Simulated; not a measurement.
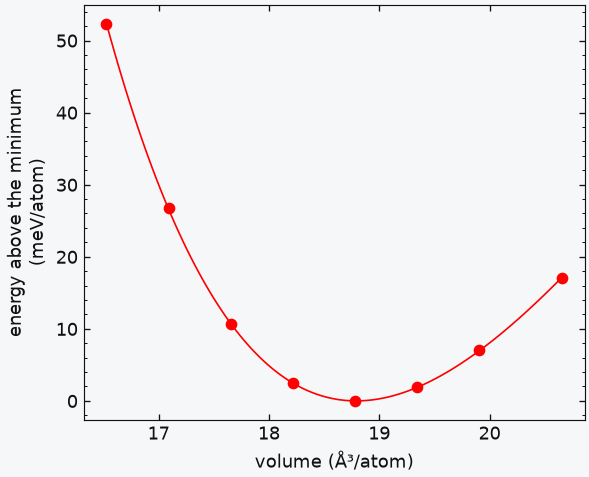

The figure shows the energy above the minimum against volume for VSe₂, space group P-3m1 (No. 164).

Structure:
```yaml
crystal:
  lattice:
    - [3.29771, 0.00000, 0.00000]
    - [-1.64885, 2.85590, 0.00000]
    - [0.00000, 0.00000, 5.98235]
  atoms:
    - { symbol: V, position: [0.00000, 0.00000, 0.00000] }
    - { symbol: Se, position: [0.33333, 0.66667, 0.26277] }
    - { symbol: Se, position: [0.66667, 0.33333, 0.73723] }
```

Computed with an electronic-structure code: third-order Birch-Murnaghan fit to density functional energies at scaled volumes of the given relaxed cell, shape and atoms relaxed at each volume (as far as symmetry leaves them free); energies count from the fitted minimum; plane waves with PAW datasets, Γ-centred k mesh. Level: PBE with D3(BJ), collinear spin.

- wave cutoff: 420 eV
- k mesh: 12×12×8
- occupations: Gaussian
- smearing width: 0.1 eV

From this curve and the settings, what does the calculation give for the pressure and largest moment at the same points?

The pressure falls from 8.95 GPa at volume 16.527 Å³/atom to −2.45 GPa at 20.658 Å³/atom, and changes sign near 18.78 Å³/atom. The largest moment rises from 0.00 μB at volume 16.527 Å³/atom to 0.59 μB at 20.658 Å³/atom; the moment is lost at 16.527 Å³/atom and 17.090 Å³/atom.

```tsv
volume (Å³/atom)	pressure (GPa)	largest moment (μB)
16.527	8.95	0.00
17.090	5.70	0.00
17.654	3.27	0.30
18.217	1.38	0.38
18.780	0.00	0.44
19.344	-1.12	0.51
19.907	-1.89	0.55
20.658	-2.45	0.59
```

Limits of the calculation: another magnetic order may lie lower; pressure derivative unusual; starting moments lost.

Wall-clock times with 3 atoms in the input, where recorded: PBE+D3(BJ) fixed-volume relaxation (7 runs), 52 to 65 s each; PBE+D3(BJ) cell relaxation, 8.3 min. They ran on one thread of Arm Neoverse V1. Launch command: `dft run input.yaml --threads 1 --pin off --max-ram 2560MiB --backend cpu --events-out ev --progress --plain --runs-dir out`. This isn't a like-for-like benchmark. The hosts were shared, and the program was a development build.
